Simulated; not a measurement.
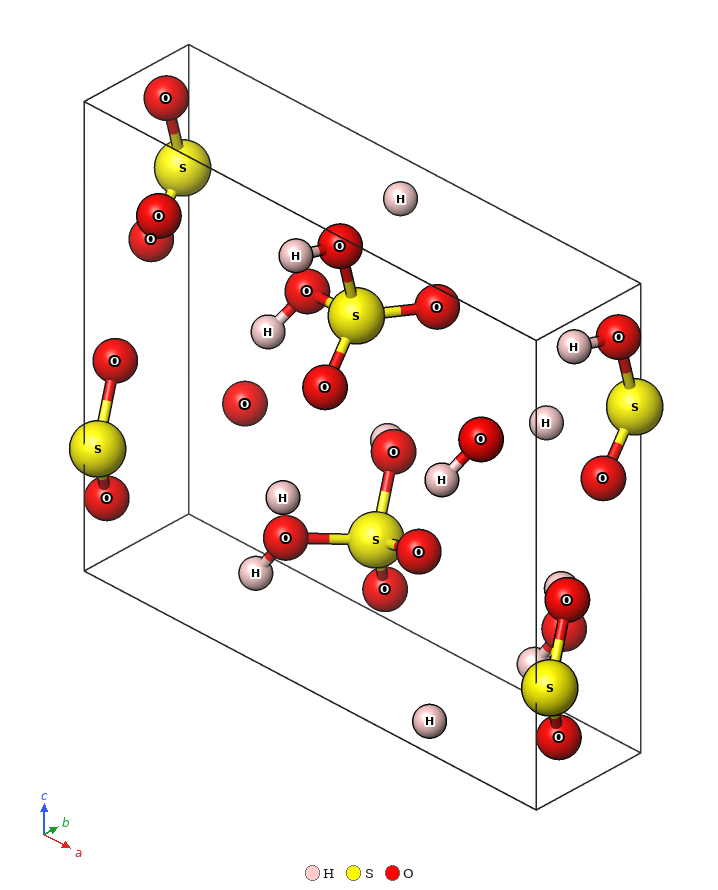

A ball-and-stick rendering, viewed slightly off an axis. The frame is the conventional unit cell; atoms at its boundary are shown with their periodic copies.

Size of the cell: a = 9.024 Å, b = 4.773 Å, c = 8.219 Å, α = 90.00°, β = 112.69°, γ = 90.00°.

Bonds shown: H–O up to 1.27 Å, O–S up to 1.98 Å (cut-off distances).

The composition is H2SO4.

Q: Identify the Bravais lattice.

A: Base-centred monoclinic.

Q: What is the coordination of H?

A: Each H has one O at about 1.0 Å.

Q: Describe the bonded network.

A: The bonds build separate H2SO4 groups.

The structure was taken from a structure listed in the Materials Project. Earlier steps of the study may have refined or changed the cell and positions. A calculation with the program used it as input.

The run behind this (14 atoms in its input) took 24 s (wall time) on one thread of Arm Neoverse V1. The host was shared, so the time is rough. The program was a development build.
